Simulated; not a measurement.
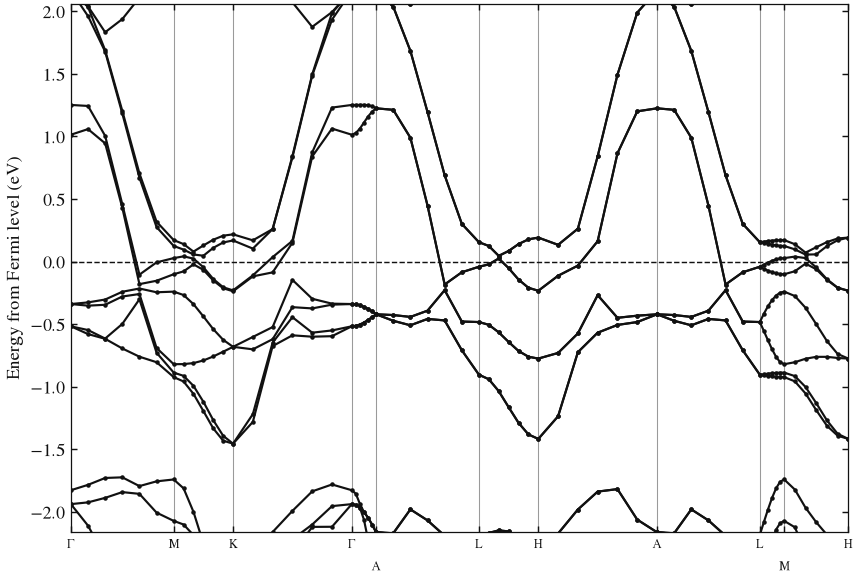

Source: calculation with the program.

Band structure. Energies are counted from the Fermi level. The path runs straight from each named point to the next. The path has few k points, so lines between them are rough.

**Which Bravais lattice do the labels of the path belong to?**

A hexagonal (primitive) lattice: the path Γ–M–K–Γ–A–L–H–A–L–M–H runs through the special points of its Brillouin zone.

Input of the run:

```
crystal:
  lattice:
    - [3.2824151, 0.0, 0.0]
    - [-1.64120755, 2.8426583, 0.0]
    - [0.0, 0.0, 12.01184365]
  atoms:
    - { symbol: In, position: [0.0, 0.0, 0.0] }
    - { symbol: In, position: [0.0, 0.0, 0.5] }
    - { symbol: Fe, position: [0.66667, 0.33333, 0.25] }
    - { symbol: Fe, position: [0.33333, 0.66667, 0.75] }
    - { symbol: O, position: [0.66667, 0.33333, 0.085] }
    - { symbol: O, position: [0.33333, 0.66667, 0.585] }
    - { symbol: O, position: [0.66667, 0.33333, 0.415] }
    - { symbol: O, position: [0.33333, 0.66667, 0.915] }
    - { symbol: O, position: [0.0, 0.0, 0.25] }
    - { symbol: O, position: [0.0, 0.0, 0.75] }
  symmetry: { tolerance: 0.0003 }
kpoints:
  mp_grid: { grid: [12, 12, 3], shift: [0, 0, 0] }
  band_path:
    path:
      - [0.0, 0.0, 0.0]
      - [0.5, 0.0, 0.0]
      - [0.33333333, 0.33333333, 0.0]
      - [0.0, 0.0, 0.0]
      - [0.0, 0.0, 0.5]
      - [0.5, 0.0, 0.5]
      - [0.33333333, 0.33333333, 0.5]
      - [0.0, 0.0, 0.5]
      - [0.5, 0.0, 0.5]
      - [0.5, 0.0, 0.0]
      - [0.33333333, 0.33333333, 0.5]
    npoints: 6
magnetization:
  spin_polarized: false
scf:
  occupations: { method: fermi_dirac }
  lower_state_search: "off"
  max_iter: 200
hamiltonian:
  pseudopotentials: { kind: paw }
  xc: r2scan
basis:
  ecutwfc: 500
  fft_grid_basis: typed
output:
  forces: true
  stress: true
  eigenvalues: true
  bader: true
  populations: true
  elf: true
  write_potential: true
  volumetric_format: npy
  dos:
    e_range: [-12, 8]
    de: 0.05
    projected: { site_lists: { Fe: [Fe], In: [In], O: [O] } }
checkpoint:
  read: saved_state
```

**Does this material conduct, going by its bands?**

A metal: bands cross the Fermi level along this path.

**Which levels at A lie nearest to the Fermi level?**

At A the nearest levels lie 0.42 eV below and 1.23 eV above the Fermi level.

The run has no spin polarisation, so a magnetic state may lie lower. The atoms aren't at rest in this cell (largest force 1.3 eV/Å), so the relaxed material can differ.

Time and hardware: the run behind this (10 atoms in its input) needed 2.3 min of wall time on one thread (processor not recorded). The program was a development build.
